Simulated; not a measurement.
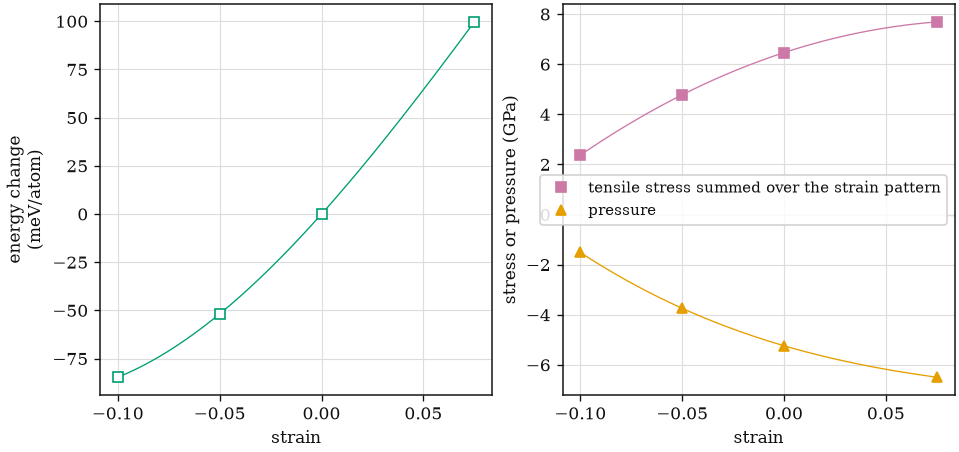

Computed with an electronic-structure code: homogeneous strain of a crystal along one Voigt pattern with engineering shear, fractional coordinates fixed, by plane-wave density functional theory with PAW datasets, free energies less that of the undisturbed cell, pressure positive in compression; scalar-relativistic. Level: LDA, no spin polarisation.

| setting | value |
| --- | --- |
| wave cutoff | 420 eV |
| k mesh | 20×20×20 |
| occupations | Gaussian |
| smearing width | 0.15 eV |
| k shift | (0, 0, 0) (mesh steps) |
| start | as given |
| strain pattern | (0, 0, 1, 0, 0, 0) (xx yy zz yz xz xy with engineering shear) |

Starting cell:
```xyz
1
Lattice="-1.5908 1.5908 2.9156 1.5908 -1.5908 2.9156 1.5908 1.5908 -2.9156" Properties=species:S:1:pos:R:3 pbc="T T T"
Sn    0.0000    0.0000    0.0000
```

**Figure.** Energy change, tensile stress summed over the strain pattern and pressure against strain for Sn, space group I4/mmm (No. 139).

The energy falls towards negative values, so the start isn't a stationary minimum along this path. The energy change rises from −85 meV/atom at strain −0.100 to 100 meV/atom at 0.075. The tensile stress summed over the strain pattern rises from 2.373 GPa at strain −0.100 to 7.689 GPa at 0.075. The pressure falls from −1.514 GPa at strain −0.100 to −6.493 GPa at 0.075.

Caveats: reference crystal is not relaxed.

Run times: 4 of the runs behind this (LDA single point) took 17 to 28 s of wall time each, on one thread (processor not recorded). Launch command: `dft run input.yaml --threads 1 --pin off --max-ram 1228MiB --backend cpu --events-out ev --progress --plain --runs-dir out`. The program was a development build.
